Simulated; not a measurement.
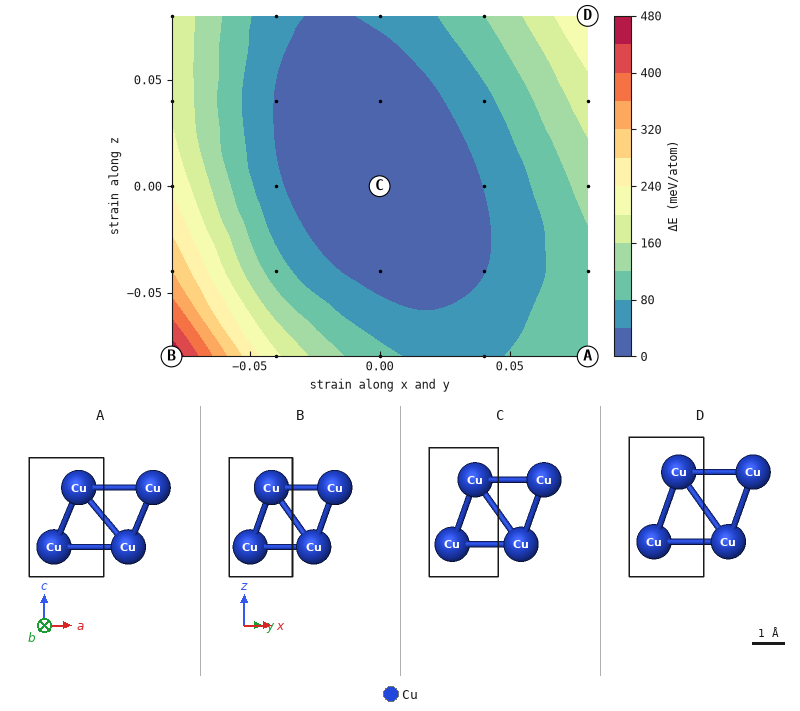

Crystalline Cu (P6_3/mmc): the cell is strained equally along x and y and separately along z, with the atoms kept at their fractional coordinates. x, y and z are the Cartesian axes of the input. The map is interpolated between the computed points (dots). The lettered frames are marked on it. Style: ball-and-stick. Shown: the cell of the calculation, repeated 2 × 2 × 1 with one cell outlined, along the b axis.

The calculation used DFT r2SCAN, scalar-relativistic, plane waves, PAW. Settings: plane-wave cutoff 500 eV; k-point mesh 24 × 24 × 12; occupations gaussian; smearing width 0.15 eV; no spin polarisation. Energies (free energies at the smearing named) are counted from the cell as listed in its source, which wasn't relaxed.

> Describe the energy landscape.

In pairs of (strain along x and y; strain along z): the lowest computed point lies at (0.000, 0.000) (0 meV/atom), the highest at (−0.080, −0.080) (473 meV/atom). The valley is tilted: raising the in-plane strain is made harder by raising the strain along z. Over the ranges scanned the energy rises more along the first axis, the in-plane strain. The pressure runs from −20.6 GPa at (0.080, 0.080) to 76.2 GPa at (−0.080, −0.080). The frames lie at A (0.080, −0.080): 117 meV/atom, B (−0.080, −0.080): 473 meV/atom, C (0.000, 0.000): 0 meV/atom, D (0.080, 0.080): 241 meV/atom.

The computed points:

Rows: strain along x and y; columns: strain along z; values in meV/atom.

|  | −0.080 | −0.040 | 0.000 | 0.040 | 0.080 |
| --- | --- | --- | --- | --- | --- |
| −0.080 | 473 | 321 | 234 | 196 | 192 |
| −0.040 | 208 | 101 | 49 | 38 | 55 |
| 0.000 | 92 | 23 | 0 | 11 | 46 |
| 0.040 | 73 | 39 | 40 | 69 | 119 |
| 0.080 | 117 | 111 | 135 | 180 | 241 |

Cost: 25 of the runs behind this (r2SCAN single point; inputs of 2 atoms) took 14 to 33 s of wall time each (median 21 s), on one thread of Intel Xeon Platinum 8259CL (Skylake/Cascade Lake) or Intel Xeon at 2.7 GHz. Launch command: `dft run input.yaml --threads 1 --pin off --max-ram 2560MiB --backend cpu --events-out ev --progress --plain --runs-dir out`. The hosts were shared, and the program was a development build.
